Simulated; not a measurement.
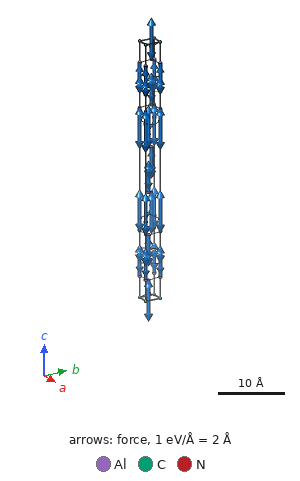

Starting geometry of crystalline Al$_{6}$C$_{3}$N$_{2}$ (set up in R-3m) with the computed forces as blue arrows. Style: ball-and-stick. Shown: the conventional cell (3 times the calculation's cell), slightly off an axis. Lengths and directions refer to the drawn axes.

Computed with DFT, PBE, plane-wave PAW, default files, scalar-relativistic.

Input
```yaml
crystal:
  lattice:
    - [1.6239998893, 0.9376167732, 13.34333]
    - [-1.6239998893, 0.9376167732, 13.34333]
    - [0.0, -1.8752335465, 13.34333]
  atoms:
    - { symbol: Al, position: [0.8079, 0.8079, 0.8079] }
    - { symbol: Al, position: [0.1921, 0.1921, 0.1921] }
    - { symbol: Al, position: [0.6909, 0.6909, 0.6909] }
    - { symbol: Al, position: [0.3091, 0.3091, 0.3091] }
    - { symbol: Al, position: [0.0843, 0.0843, 0.0843] }
    - { symbol: Al, position: [0.9157, 0.9157, 0.9157] }
    - { symbol: C, position: [0.0, 0.0, 0.0] }
    - { symbol: C, position: [0.1346, 0.1346, 0.1346] }
    - { symbol: C, position: [0.8654, 0.8654, 0.8654] }
    - { symbol: "N", position: [0.7402, 0.7402, 0.7402] }
    - { symbol: "N", position: [0.2598, 0.2598, 0.2598] }
kpoints:
  mp_grid: { grid: [12, 12, 12] }
scf:
  occupations: { method: fermi_dirac, width: 0.05 }
hamiltonian:
  xc: pbe
  pseudopotentials: { kind: paw }
output:
  forces: true
  stress: true
  populations: true
  efg:
    quadrupole_moments_barn: { Al: 0.1466, "N": 0.02044 }
    contact_densities: true
relax:
  f_tol: 0.02
  max_steps: 60
```

Run as
```bash
dft run input.yaml --threads 1 --pin off --max-ram 2560MiB --backend cpu --events-out ev --progress --plain --runs-dir out
```

Question: Is this structure relaxed? If not, where do the atoms go?

Answer: It isn't relaxed: the largest force vector, on N atoms, is 3.27 eV/Å. The atoms end up moving mostly along the starting forces (cosine between the two patterns 0.92). The largest moves, 0.15 Å, are those of N10 and N11. N10 goes along −c. Largest moves by element: N 0.15 Å, Al 0.11 Å, C 0.01 Å. The cell stays as it was. Among the contacts that change: Al3–N10 1.973 → 1.816 Å, Al1–C9 2.302 → 2.181 Å, Al5–C8 2.014 → 1.916 Å, Al5–N10 1.924 → 1.997 Å. Bond angles that change, for instance: C8–Al5–N10 102.9° → 110.1°, Al3–N10–Al5 102.9° → 110.1°, N10–Al5–N10 115.1° → 108.8°. The space group stays R-3m (No. 166). Over 6 geometry steps the energy falls by 88.8 meV per atom. The largest force component goes from 3.3 to 0.0028 eV/Å. The run took 3.2 min on 1 thread of Arm Neoverse V1 (shared host), peak memory 0.83 GiB.
